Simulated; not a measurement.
**Sn₂Ir: densities and their changes**

Space group Fm-3m.

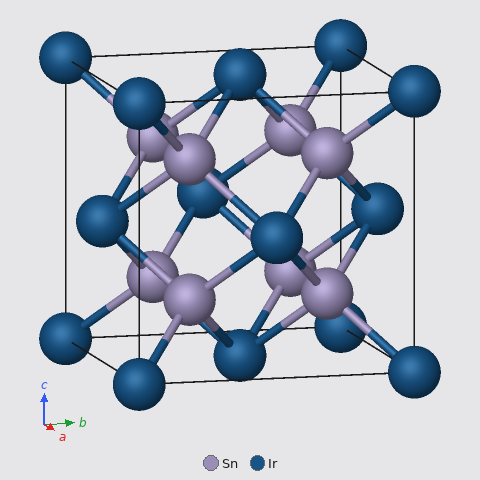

The conventional cell.

Input file:

```
crystal:
  lattice:
    - [0.0, 3.169, 3.169]
    - [3.169, 0.0, 3.169]
    - [3.169, 3.169, 0.0]
  atoms:
    - { symbol: Sn, position: [0.25, 0.25, 0.25] }
    - { symbol: Sn, position: [0.75, 0.75, 0.75] }
    - { symbol: Ir, position: [0.0, 0.0, 0.0] }
basis:
  ecutwfc: 420
  fft_grid_basis: typed
kpoints:
  mp_grid: { grid: [10, 10, 10] }
hamiltonian:
  xc: pbesol
  pseudopotentials: { kind: paw }
scf:
  occupations: { method: gaussian, width: 0.05 }
output:
  forces: true
  stress: true
  eigenvalues: true
  bader: true
  write_density: true
  volumetric_format: npy
  elf: true
```

Run with:

```sh
dft run input.yaml --threads 1 --pin off --max-ram 2560MiB --backend cpu --events-out ev --progress --plain --runs-dir out
```

The picture shows the conventional cell (a = 6.34 Å, b = 6.34 Å, c = 6.34 Å, α = 90.00°, β = 90.00°, γ = 90.00°).

All numbers below come from DFT PBEsol, scalar-relativistic, plane waves, PAW.

Core electrons are frozen (PAW), so the maps are meaningful between the atoms, not at the nuclei.

## 1. Bonding charge

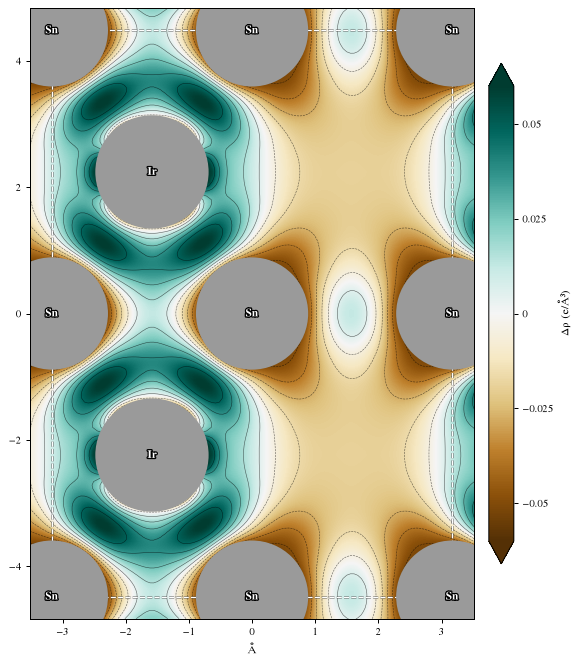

Bonding charge density, ρ(crystal) − Σ ρ(neutral atoms): a map on the (011) plane of the conventional cell, with grey discs over the atomic cores. Cores are masked to 0.9 Å (Sn) and 0.9 Å (Ir).

Where does charge go when the atoms form this crystal?

Answer. Ir–Sn (2.74 Å): Δρ is +0.06 e/Å³ at the midpoint.
- Sn–Sn (3.17 Å): Δρ is +0.013 e/Å³ at the midpoint.
- Over the whole cell, outside the masked cores, the largest gain, 0.06 e/Å³, lies 1.4 Å from a tin nucleus and 1.4 Å from an iridium one, and the largest loss lies at the edge of the masked core of Sn.
- The rearranged charge, half the integral of |Δρ|, is about 0.26 e an atom.
- Bader charges: Sn +0.66 and Ir −1.32 e. Among metals such charges hang on how the charge between the atoms is shared out.

## 2. One group of states

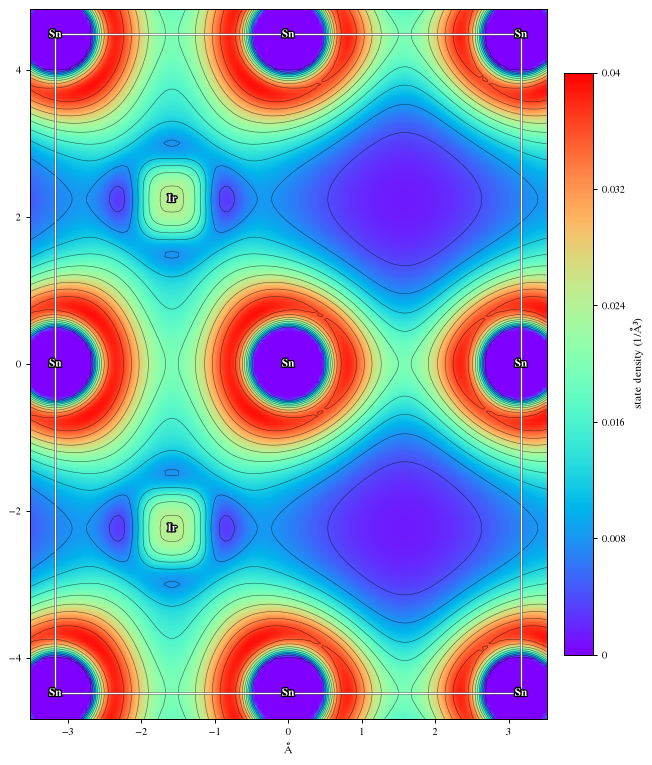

Density of the Kohn–Sham states from −11.6 to −7.7 eV about the Fermi level (the lower third of the occupied valence band), scaled to one electron a cell: a map on the (011) plane of the conventional cell.

What is the character of these states?

Answer. Löwdin projections on the PAW files' atomic orbitals give Sn 5s (60 %), Sn 5p (25 %) and Ir 6s (10 %). At the bottom of an sp band the diffuse p orbitals of such a set take a share of s-like charge between the atoms, so the p share there is overstated.
In space (atomic cells sized by Bader volumes) the density divides as Sn about 75 % and Ir about 25 %.

## 3. Change of volume

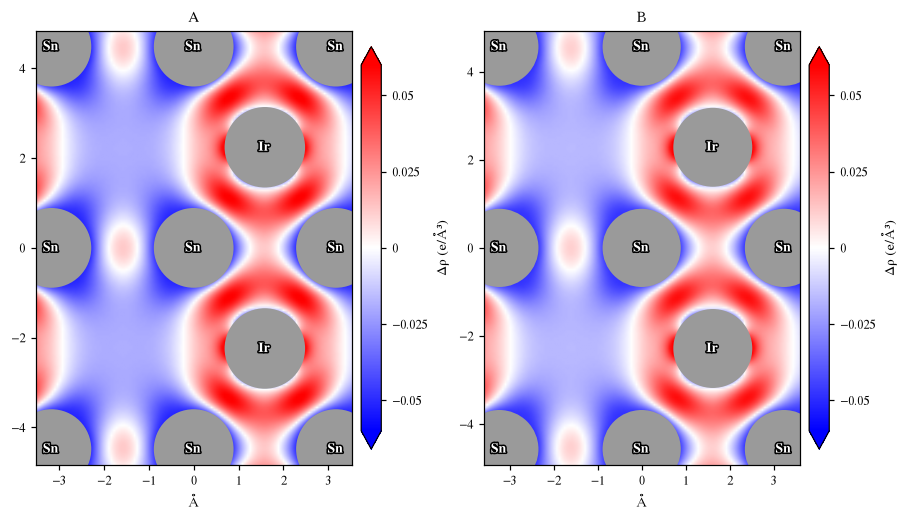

Sn₂Ir: deformation density on the (110) plane of the conventional cell at two volumes, with the same fractional coordinates and one colour scale. Grey discs cover the cores. Panel B has 106 % of the volume of panel A.

How do bonds, bonding charge and pressure respond to this change of volume?

Answer. From A to B, Ir–Sn goes from 2.74 to 2.80 Å, and Δρ at its midpoint from +0.061 to +0.057 e/Å³.
- The pressure is 0.6 GPa in A and −6.0 GPa in B.
- The rearranged charge is 0.26 e an atom in A and 0.26 e in B.

## 4. Moving an atom

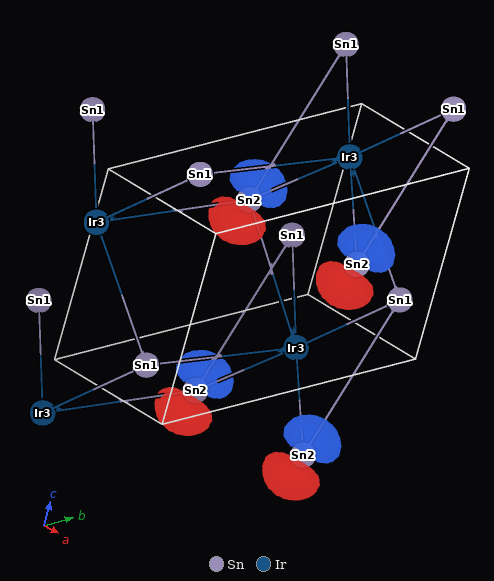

Sn₂Ir: one atom of the 3-atom cell (and its periodic copies) was moved a little. Density after less density before, blue at +0.8 and red at −0.8 e/Å³, seen at an oblique angle; cell a = 4.48 Å, b = 4.48 Å, c = 4.48 Å, α = 60.00°, β = 60.00°, γ = 60.00°. The lobes lie largely inside the PAW sphere, where the density is a smoothed one.

Find the displaced atom and its direction.

Answer. Sn2 moved towards the blue lobe, up and to the right in the picture. In the run the shift was 0.10 Å along [−1 1 1] in the axes of the cell drawn.

What restoring force does the calculation give for this move?

Answer. The force on it changes by 0.71 eV/Å along the move, against it: a stiffness of about 7.1 eV/Å² for this sublattice shift.

## 5. Putting it together

The two pressures give a mean stiffness −ΔP/Δln V of about 113 GPa over this range, with the atoms held at their fractional positions.

Run times: 47 s (base cell), 8.3 s (state densities), 39 s (scaled cell) and 87 s (moved atom), on 1 thread of Arm Neoverse N1 (shared host).
